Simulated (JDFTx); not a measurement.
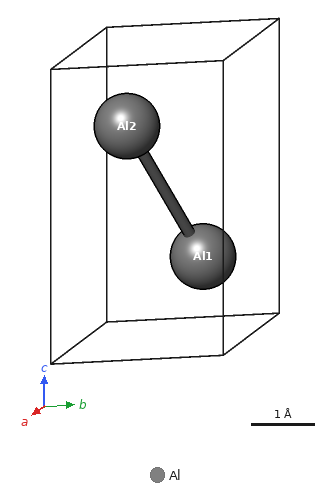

**Figure 1.** The structure as given in the input (ball-and-stick view of the cell of the calculation, seen slightly off an axis; atoms are numbered from 1 in the order of the input). An atom can appear more than once, as a periodic image. Near neighbours in the periodic cell (some may lie outside the picture): Al has 12 Al at 2.81 to 2.93 Å.

Al: single-point calculation at one volume of an equation of state

- system: Al (P6₃/mmc, 2 atoms in the cell)
- method: Kohn-Sham DFT of a periodic cell, PBEsol, PseudoDojo-SR-PBEsol-0.4.1-standard, no spin polarisation (JDFTx 1.7.0 (patched build))

The structure derives from a Materials Project entry. It belongs to a series of runs on one base structure; here: volume scaled by 1.0.

### Input file
```
lattice \
    5.3147703521    -2.6573851759     0.0000000000 \
    0.0000000000     4.6027261402     0.0000000000 \
    0.0000000000     0.0000000000     9.1970135896
coords-type Lattice
ion Al     0.3333333333     0.6666666667     0.2500000000 1
ion Al     0.6666666667     0.3333333333     0.7500000000 1

ion-species pseudo/Al.upf
elec-cutoff 20 160
elec-ex-corr gga-PBEsol
kpoint-folding 11 11 6
elec-smearing Fermi 0.0018374661
elec-n-bands 8
electronic-SCF nIterations 100 energyDiffThreshold 1e-09
electronic-minimize nIterations 30 energyDiffThreshold 1e-7
forces-output-coords Cartesian

dump-name run.$VAR
dump End Ecomponents EigStats BandEigs Kpoints Forces Stress ElecDensity Dtot KEdensity
```

Machine: 1 thread of Intel Xeon (Granite Rapids), 64 GiB of memory available, shared host.

Launch command:
```bash
jdftx -c 1 -i Al.in -o Al.out
```

### Output
```
*************** JDFTx 1.7.0 (patched build) ***************

Input parsed successfully to the following command list (including defaults):
[... the input with its defaults ...]

---------- Setting up symmetries ----------

Found 24 point-group symmetries of the bravais lattice
Found 24 space-group symmetries with basis
Applied RMS atom displacement 3.06848e-10 bohrs to make symmetries exact.

---------- Initializing the Grid ----------
R =
[      5.31477     -2.65739            0  ]
[            0      4.60273            0  ]
[            0            0      9.19701  ]
unit cell volume = 224.981
G =
[    1.18221    0.68255         -0  ]
[          0     1.3651          0  ]
[          0         -0   0.683177  ]
Minimum fftbox size, Smin = [  32  32  56  ]
Chosen fftbox size, S = [  32  32  56  ]

---------- Initializing tighter grid for wavefunction operations ----------
R =
[      5.31477     -2.65739            0  ]
[            0      4.60273            0  ]
[            0            0      9.19701  ]
unit cell volume = 224.981
G =
[    1.18221    0.68255         -0  ]
[          0     1.3651          0  ]
[          0         -0   0.683177  ]
Minimum fftbox size, Smin = [  24  24  40  ]
Chosen fftbox size, S = [  24  24  40  ]

---------- Exchange Correlation functional ----------
Initalized PBEsol GGA exchange.
Initalized PBEsol GGA correlation.

---------- Setting up pseudopotentials ----------
Width of ionic core gaussian charges (only for fluid interactions / plotting) set to 0

Reading pseudopotential file 'pseudo/Al.upf':
  'Al' pseudopotential, 'PBESOL' functional
  Generated using ONCVPSP code by D. R. Hamann
  3 valence electrons, 2 orbitals, 6 projectors, 1001 radial grid points, with lMax = 2
    3S    l: 0   occupation:  2.0   eigenvalue: -0.283523
    3P    l: 1   occupation:  1.0   eigenvalue: -0.098840
  Core radius for overlap checks: 1.74 bohrs.

Initialized 1 species with 2 total atoms.

Folded 1 k-points by 11x11x6 to 726 k-points.

---------- Setting up k-points, bands, fillings ----------
Reduced to 64 k-points under symmetry.
Computing the number of bands and number of electrons
Calculating initial fillings.
nElectrons:   6.000000   nBands: 8   nStates: 64

----- Setting up reduced wavefunction bases (one per k-point) -----
average nbasis = 960.988 , ideal nbasis = 961.137

---------- Setting up ewald sum ----------
Optimum gaussian width for ewald sums = 2.161659 bohr.
Real space sum over 1521 unit cells with max indices [  6  6  4  ]
Reciprocal space sum over 2057 terms with max indices [  5  5  8  ]

---------- Allocating electronic variables ----------
Initializing wave functions:  linear combination of atomic orbitals
Al pseudo-atom occupations:   s ( 2 )  p ( 1 )
	FillingsUpdate:  mu: +0.314866868  nElectrons: 6.000000
LCAOMinimize: Iter:   0  F: -4.1287551576946599  |grad|_K:  6.672e-05  alpha:  1.000e+00
	FillingsUpdate:  mu: +0.314882786  nElectrons: 6.000000
LCAOMinimize: Iter:   1  F: -4.1287664881445334  |grad|_K:  9.720e-07  alpha:  9.820e-01  linmin:  2.777e-02  cgtest: -1.752e-01
	FillingsUpdate:  mu: +0.314883301  nElectrons: 6.000000
LCAOMinimize: Iter:   2  F: -4.1287664903018957  |grad|_K:  1.745e-07  alpha:  9.116e-01  linmin: -2.504e-04  cgtest:  1.878e-01
LCAOMinimize: Encountered beta<0, resetting CG.
	FillingsUpdate:  mu: +0.314883248  nElectrons: 6.000000
LCAOMinimize: Iter:   3  F: -4.1287664903792720  |grad|_K:  2.127e-09  alpha:  9.851e-01  linmin:  1.362e-01  cgtest: -5.844e-01
LCAOMinimize: Converged (|Delta F|<1.000000e-06 for 2 iters).

-------- Electronic minimization -----------
Will mix electronic density at each iteration.
	FillingsUpdate:  mu: +0.314883248  nElectrons: 6.000000
	FillingsUpdate:  mu: +0.287449777  nElectrons: 6.000000
SCF: Cycle:  0   F: -4.193658963170909   dF: -6.489e-02   |Residual|: 2.013e-02   |deigs|: 5.601e-02
	FillingsUpdate:  mu: +0.286452278  nElectrons: 6.000000
SCF: Cycle:  1   F: -4.195143369412052   dF: -1.484e-03   |Residual|: 1.244e-02   |deigs|: 7.379e-03
	FillingsUpdate:  mu: +0.286099735  nElectrons: 6.000000
SCF: Cycle:  2   F: -4.195334786434461   dF: -1.914e-04   |Residual|: 1.575e-03   |deigs|: 3.616e-03
	FillingsUpdate:  mu: +0.286093767  nElectrons: 6.000000
SCF: Cycle:  3   F: -4.195357809043754   dF: -2.302e-05   |Residual|: 3.099e-04   |deigs|: 1.569e-03
	FillingsUpdate:  mu: +0.286083193  nElectrons: 6.000000
SCF: Cycle:  4   F: -4.195361816283067   dF: -4.007e-06   |Residual|: 7.764e-05   |deigs|: 9.224e-04
	FillingsUpdate:  mu: +0.286080583  nElectrons: 6.000000
SCF: Cycle:  5   F: -4.195362696071661   dF: -8.798e-07   |Residual|: 3.359e-05   |deigs|: 2.824e-04
	FillingsUpdate:  mu: +0.286081309  nElectrons: 6.000000
SCF: Cycle:  6   F: -4.195363063524089   dF: -3.675e-07   |Residual|: 8.013e-06   |deigs|: 2.723e-04
	FillingsUpdate:  mu: +0.286081268  nElectrons: 6.000000
SCF: Cycle:  7   F: -4.195363140051697   dF: -7.653e-08   |Residual|: 7.123e-06   |deigs|: 2.002e-04
	FillingsUpdate:  mu: +0.286081453  nElectrons: 6.000000
SCF: Cycle:  8   F: -4.195363182930687   dF: -4.288e-08   |Residual|: 2.176e-06   |deigs|: 4.278e-04
	FillingsUpdate:  mu: +0.286081495  nElectrons: 6.000000
SCF: Cycle:  9   F: -4.195363189955536   dF: -7.025e-09   |Residual|: 6.154e-07   |deigs|: 2.446e-04
	FillingsUpdate:  mu: +0.286081522  nElectrons: 6.000000
SCF: Cycle: 10   F: -4.195363194316922   dF: -4.361e-09   |Residual|: 2.318e-07   |deigs|: 3.878e-04
	FillingsUpdate:  mu: +0.286081528  nElectrons: 6.000000
SCF: Cycle: 11   F: -4.195363194940106   dF: -6.232e-10   |Residual|: 1.541e-07   |deigs|: 2.452e-04
	FillingsUpdate:  mu: +0.286081526  nElectrons: 6.000000
SCF: Cycle: 12   F: -4.195363195327145   dF: -3.870e-10   |Residual|: 1.772e-07   |deigs|: 2.665e-04
SCF: Converged (|Delta E|<1.000000e-09 for 2 iters).

Setting wave functions to eigenvectors of Hamiltonian

# Stress tensor in Cartesian coordinates [Eh/a0^3]:
[ -2.91576e-06            0            0  ]
[            0 -2.91576e-06            0  ]
[            0            0  0.000154532  ]

# Ionic positions in lattice coordinates:
ion Al   0.333333333333333   0.666666666666667   0.250000000000000 1
ion Al   0.666666666666667   0.333333333333333   0.750000000000000 1

# Forces in Cartesian coordinates:
force Al  -0.000000000000000  -0.000000000000000  -0.000000000000000 1
force Al  -0.000000000000000  -0.000000000000000  -0.000000000000000 1

# Energy components:
   Eewald =       -5.3820997372046646
       EH =        0.0074749020423074
     Eloc =        0.3665743696238847
      Enl =        0.8302186525337484
      Exc =       -2.1600244891363891
 Exc_core =        0.4425593819924529
       KE =        1.7001002436313644
-------------------------------------
     Etot =       -4.1951966765172966
       TS =        0.0001665188098481
-------------------------------------
        F =       -4.1953631953271451

IonicMinimize: Iter:   0  F: -4.195363195327145  |grad|_K:       -nan
IonicMinimize: None of the convergence criteria satisfied after 0 iterations.

#--- Lowdin population analysis ---
# oxidation-state Al +0.044 +0.044

Dumping 'run.eigStats' ...
	eMin: -0.121262 at state 0 ( [ +0.000000 +0.000000 +0.000000 ] spin 0 )
	HOMO: +0.283647 at state 50 ( [ +0.181818 +0.272727 +0.333333 ] spin 0 )
	mu  : +0.286082
	LUMO: +0.291329 at state 38 ( [ +0.090909 +0.363636 +0.333333 ] spin 0 )
	eMax: +0.760344 at state 5 ( [ +0.000000 +0.090909 +0.166667 ] spin 0 )
	HOMO-LUMO gap: +0.007682
	Optical gap  : +0.030319 at state 59 ( [ +0.272727 +0.272727 +0.500000 ] spin 0 )
Done!
```

### Key numbers

```tsv
quantity	value
outcome	converged
space group (tolerance 0.01 Å)	P6₃/mmc (194)
electrons treated	6
free energy	−114.1616 eV
Fermi energy	7.785 eV
gap on the k-point mesh	none (metallic)
pressure	−1.46 GPa
largest force (length of the vector)	under 0.001 eV/Å
wall time	15 s
peak memory	0.08 GiB
```
